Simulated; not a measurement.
Structure data:

```
CELL_PARAMETERS angstrom
5.27001 0.00000 0.00000
0.00000 5.27001 0.00000
0.00000 0.00000 5.27001
ATOMIC_POSITIONS crystal
In 0.00000 0.00000 0.00000
P 0.50000 0.00000 0.00000
In 0.00000 0.50000 0.50000
P 0.50000 0.50000 0.50000
In 0.50000 0.00000 0.50000
P 0.00000 0.00000 0.50000
In 0.50000 0.50000 0.00000
P 0.00000 0.50000 0.00000
```

Before looking at a picture, describe the arrangement of atoms.

Its composition is InP. It is face-centred cubic, space group Fm-3m (No. 225). Structure type: rock salt (NaCl type). One cell contains 4 In, 4 P, 8 atoms in all. Each In atom has six P in an octahedral arrangement at 2.64 Å around it. The P atoms are each bonded to six In in an octahedral arrangement at 2.64 Å. The bonds build a three-dimensional framework.

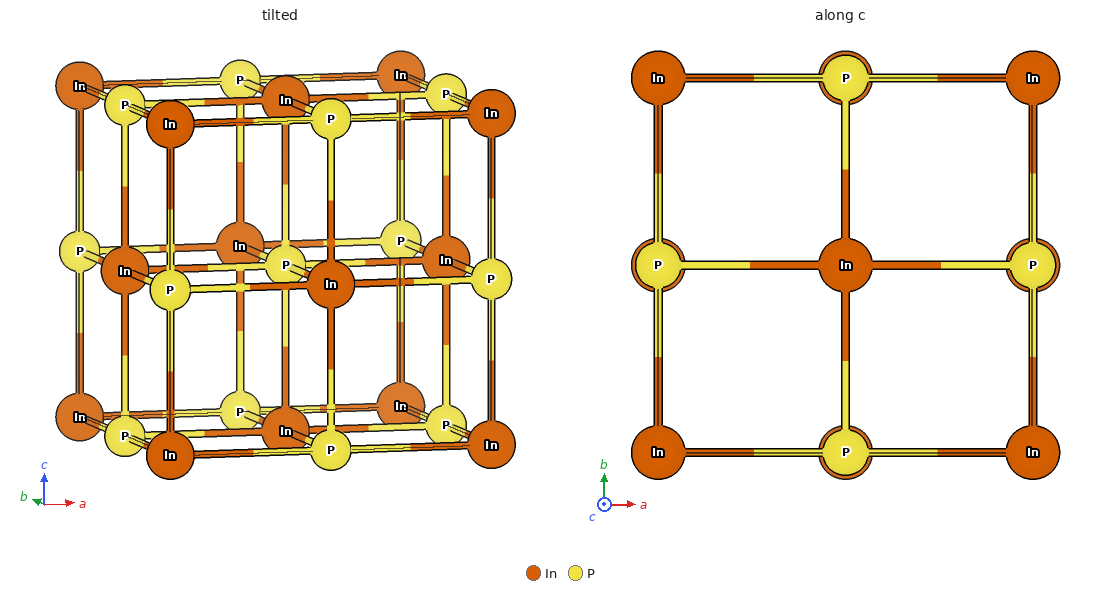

Drawn in the ball-and-stick manner and seen slightly off an axis and along the c axis. Lines trace the edges of the conventional unit cell. Colours: indium orange, phosphorus yellow.

Origin of the cell: a structure as deposited in the Crystallography Open Database. It was relaxed with the program, DFT PBE, scalar-relativistic, plane waves, PAW under a constraint or pressure on the cell, so some stress remains.

At this level of theory the cell isn't at rest (compressed, at 16 GPa), so its distances can differ from those at equilibrium, the more so the softer the solid.

The PBE cell relaxation behind this (2 atoms in its input) needed 32 s on one thread of AMD EPYC 7R43 (Zen 3), with a peak memory of 0.43 GiB. Command: `dft run input.yaml --threads 1 --pin off --max-ram 3072MiB --backend cpu --events-out ev --progress --plain --runs-dir out`. The host was shared, so the time is rough. The program was a development build.
